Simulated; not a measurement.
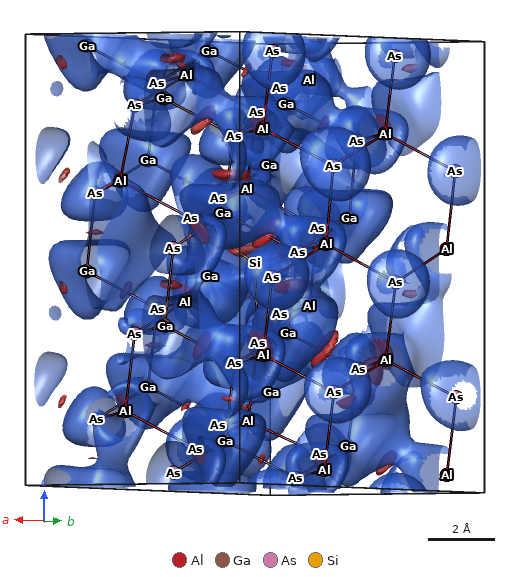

The picture shows: Interstitial Si in AlGaAs2 (64-site supercell, charge +1 at the neutral defect's positions). Change of density from the neutral defect, for each electron removed, positive where density is lost: blue surfaces at +0.001 and red ones at −0.001 1/Å³, in the supercell (defect at the centre) seen at an oblique angle (the regions close to the nuclei are left out). Cores are masked to 0.8 Å (Al), 0.8 Å (Ga), 0.8 Å (As) and 0.8 Å (Si).

Host space group R3m; k mesh 2×1×1, Gaussian smearing of 0.05 eV; spin-polarised; the charge is compensated by a uniform background, with no correction for the cell's size. The Si atom has relaxed 0.7 Å away from where it was put; distances are from its end position. The host cell comes from a database of computed structures, not from a measurement. Periodic copies of the defect are only 8.0 Å apart, so its states may overlap. The defect started at one place with small seeded moments; other sites and spin states weren't tried.

All numbers below come from an electronic-structure code, DFT PBE, scalar-relativistic, plane waves, PAW.

Core electrons are frozen (PAW), so the fields are smoothed inside the atomic spheres.

Does the defect hold the charge?

The map is the change of the whole density, so it holds the host's screening as well as the carrier: under 10 % of it stands above the even share that like atoms far from the site hold, and about 15 % lies on the eleven atoms within 3.3 Å of the site, out of 65. Shares are sums over atomic cells sized by the Bader volumes. Neither charge state keeps a moment in this calculation; in the one with an odd electron count both spins share partly filled bands, which isn't shown to be the ground state. The charged cell has no gap at its Fermi level and the moment changes by less than the charge: the charge is exchanged largely with partly filled bands or levels, so in this small cell it isn't a clean charge state of the defect, whatever the isolated defect does. The neutral cell has no gap at its Fermi level: its highest electrons sit in a partly filled band, so moments needn't be whole; PBE's narrow gaps, its spreading of carriers and the small cell can add to this.

Run times: 4 timed runs behind this (inputs of 64 to 65 atoms) took 22 s to 7.1 min of wall time each, on 8 threads of Arm Neoverse V1. Launch command: `dft run input.yaml --threads 8 --pin off --max-ram 16384MiB --backend cpu --events-out ev --progress --plain --runs-dir out`. The machines were shared, and the program was a development build.
